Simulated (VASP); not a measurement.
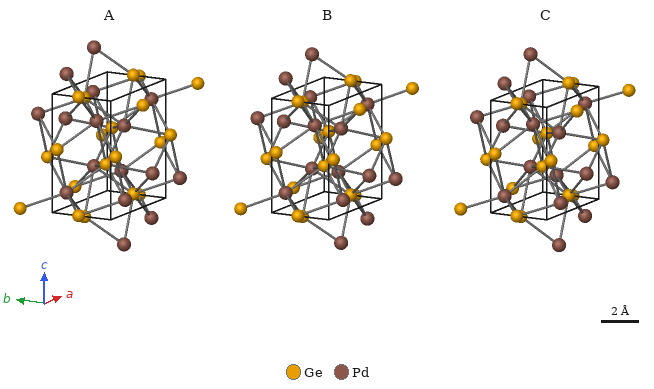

3 geometries from one relaxation of crystalline GePd (set up in Pnma), in shuffled order. A ball-and-stick model of the cell of the calculation, seen from a free direction.

The run lets cell and atoms move.

Method: Kohn-Sham DFT of a periodic cell, PBE, VASP PAW PBE potentials, recommended in VASP 6.6.1. Settings: plane-wave cutoff 520 eV; k-point mesh 6 × 8 × 6; occupations gaussian; smearing width 0.1 eV; no spin polarisation.

Question: Order the frames from highest to lowest energy.

Answer: C, A, B. They are steps 0, 1, 16, at +0.883 eV per cell of the calculation, +0.545 eV per cell of the calculation relative to the last. After 16 geometry steps the energy has fallen by 0.883 eV per cell of the calculation. The largest force component goes from 2.4 to 0.0058 eV/Å. The pressure goes from 10.78 to 0.03 GPa. The largest moves relative to the cell, 0.15 Å, are those of Pd atoms. Largest moves by element: Pd 0.15 Å, Ge 0.03 Å. The drawn cell changes as follows: a 5.782 → 5.864 Å (+1.4 %), b 3.481 → 3.557 Å (+2.2 %), c 6.259 → 6.362 Å (+1.7 %); the volume changes by +5.3 %. Some distances before and after: Pd–Pd 2.711 → 3.001 Å, Ge–Pd 2.365 → 2.524 Å, Ge–Pd 2.542 → 2.646 Å, Ge–Pd 2.774 → 2.679 Å. Bond angles that change, for instance: Ge–Pd–Ge 82.8° → 87.6°, Pd–Ge–Pd 82.8° → 87.6°, Ge–Pd–Ge 152.6° → 157.0°. The space group stays Pnma (No. 62).

Run time: the PBE cell relaxation behind this (8 atoms in its input) took 17 min of wall time on 4 MPI ranks of Intel Xeon 6975P-C (Granite Rapids). The command was `mpirun -np 4 vasp_std > vasp.out`. The host was shared with other jobs, which can slow a run.
